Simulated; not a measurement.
Zr3O

Input

```
crystal:
  lattice:
    - [5.2153518187, 0.0, 0.0]
    - [0.0, 5.6503126049, 0.0]
    - [0.0, -2.8251563025, 4.8933142552]
  atoms:
    - { symbol: Zr, position: [0.0, 0.0, 0.3393693577] }
    - { symbol: Zr, position: [0.5, 0.3393693577, 0.3393693577] }
    - { symbol: Zr, position: [0.0, 0.3393693577, 0.0] }
    - { symbol: Zr, position: [0.5, 0.0, 0.6606306423] }
    - { symbol: Zr, position: [0.0, 0.6606306423, 0.6606306423] }
    - { symbol: Zr, position: [0.5, 0.6606306423, 0.0] }
    - { symbol: O, position: [0.75, 0.6666666667, 0.3333333333] }
    - { symbol: O, position: [0.25, 0.3333333333, 0.6666666667] }
basis:
  ecutwfc: 420
kpoints:
  mp_grid: { grid: [7, 6, 7] }
hamiltonian:
  xc: pbe
scf:
  occupations: { method: gaussian, width: 0.1 }
output:
  forces: true
  stress: true
  eigenvalues: true
  write_density: true
  write_potential: true
  elf: true
  volumetric_format: npy
```

Launched as:

```sh
dft run input.yaml --threads 2 --pin off --max-ram 5120MiB --backend cpu --events-out ev --progress --plain --runs-dir out
```

Below, planes, directions and counts refer to the conventional cell (a = 5.65 Å, b = 5.65 Å, c = 5.22 Å, α = 90.00°, β = 90.00°, γ = 120.00°).

Space group P6₃22.

Theory: DFT PBE, scalar-relativistic, plane waves, PAW.

**Predict the valence pseudo-density and electron localisation function between the atoms.**

Zr–O (2.28 Å): the density is about 0.41 e/Å³ at the midpoint; the ELF peaks at about 0.80 in the valence shell of O, 0.6 Å from its nucleus, and drops to about 0.10 between the two atoms (no shared electron pair shows on this line).
Zr–Zr (3.24 Å): ρ is about 0.17 e/Å³ halfway; the ELF is about 0.25 at the midpoint; no localised pair shows between them.
The ELF has a maximum of about 0.75 in the space between the atoms, on no atom or two-centre bond.

**Metal or insulator at this level of theory?**

It has no gap at the Fermi level in this calculation.

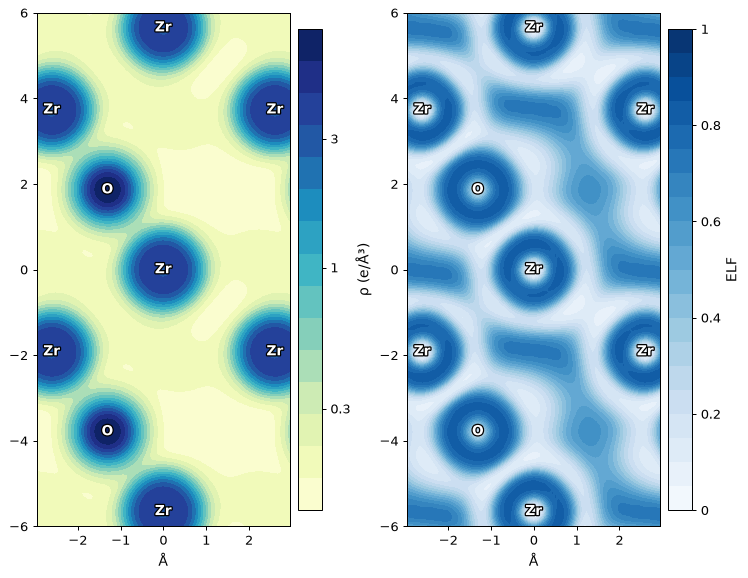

Computed valence pseudo-density and electron localisation function on the (11̄0) plane of the conventional cell, in this order. 

In a PAW calculation such maps are meaningful between the atoms, not at the nuclei.

Cost: a run of the PBE single point behind this (8 atoms in its input) took 52 s (wall time) on 2 threads of Intel Xeon Platinum 8259CL (Skylake/Cascade Lake), with a peak memory of 0.76 GiB. The host was shared, so the time is rough. The program was a development build.
